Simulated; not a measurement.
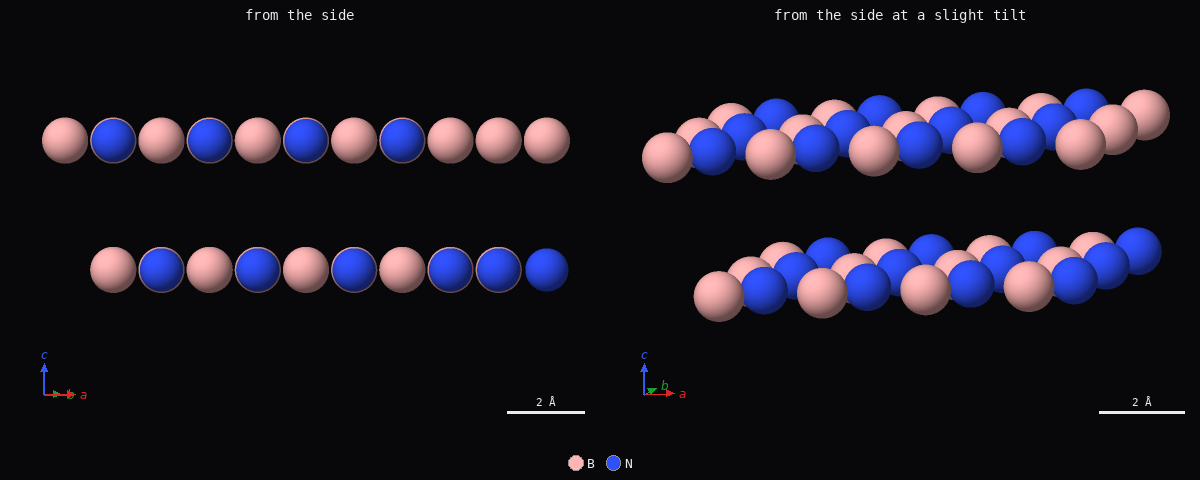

A spheres-only picture of a periodic sheet, seen from the side and from the side at a slight tilt. The surface normal points up in side views; the vacuum is left out. 4×3 cells are drawn in the plane, with atoms at the edges repeated.

The cell holds 2 B, 2 N.

### Which species face the vacuum on either side?

The top face ends in B and N, the bottom face in B and N. The two faces are alike.

### How far does the slab extend along the normal?

About 3.4 Å from the lowest to the highest atom.

### How many atomic planes are there, and what do they hold from the top down?

Two planes: BN / BN.

Origin of the cell: a structure based on an entry of the Materials Project, from which a slab or single sheet was cut. The atoms were relaxed in a fixed cell with the program, DFT PBE+D3(BJ), scalar-relativistic, plane waves, PAW.

Cost: the PBE+D3(BJ) relaxation behind this (4 atoms in its input) took 2 min of wall time on one thread (processor not recorded). The program was a development build.
